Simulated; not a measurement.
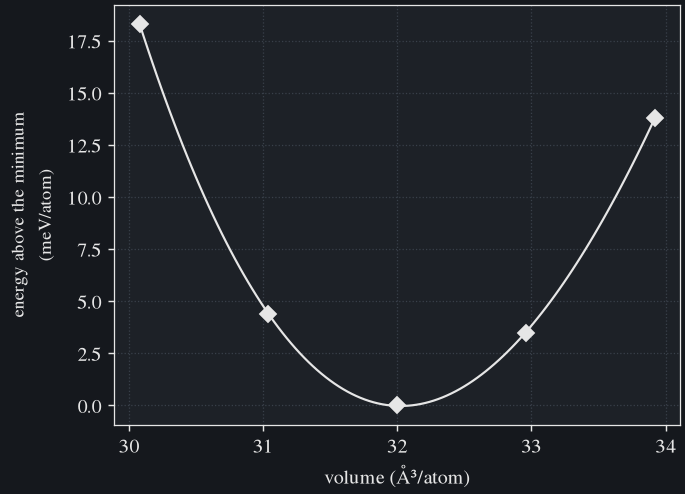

The picture above shows the energy above the minimum against volume.

Calculation: third-order Birch-Murnaghan fit to density functional energies at scaled volumes of the given relaxed cell, shape and atoms relaxed at each volume (as far as symmetry leaves them free); energies count from the fitted minimum; plane waves with PAW datasets, Γ-centred k mesh. Level: r2SCAN, no spin polarisation.

**For which of these solids was it computed?**
A. Sn, I4_1/amd (No. 141)
B. In₂Pt, Fm-3m (No. 225)
C. YCu, Pm-3m (No. 221)
D. TlBi₂, P6/mmm (No. 191)

D, TlBi₂: energy above the minimum from 0.0 meV/atom to 18.3 meV/atom, V0 32.02 Å³/atom, B0 44.1 GPa. The others give: In₂Pt, energy above the minimum from 0.0 meV/atom to 30.2 meV/atom, V0 21.89 Å³/atom, B0 108 GPa; YCu, energy above the minimum from 0.0 meV/atom to 19.4 meV/atom, V0 20.76 Å³/atom, B0 75.3 GPa; Sn, energy above the minimum from 0.0 meV/atom to 18.8 meV/atom, V0 27.57 Å³/atom, B0 54 GPa.

Cost: 20 of the runs behind this (inputs of 2 to 3 atoms) took 9.8 s to 2.6 min of wall time each (median 62 s), on one thread of Arm Neoverse V1. The hosts were shared, and the program was a development build.
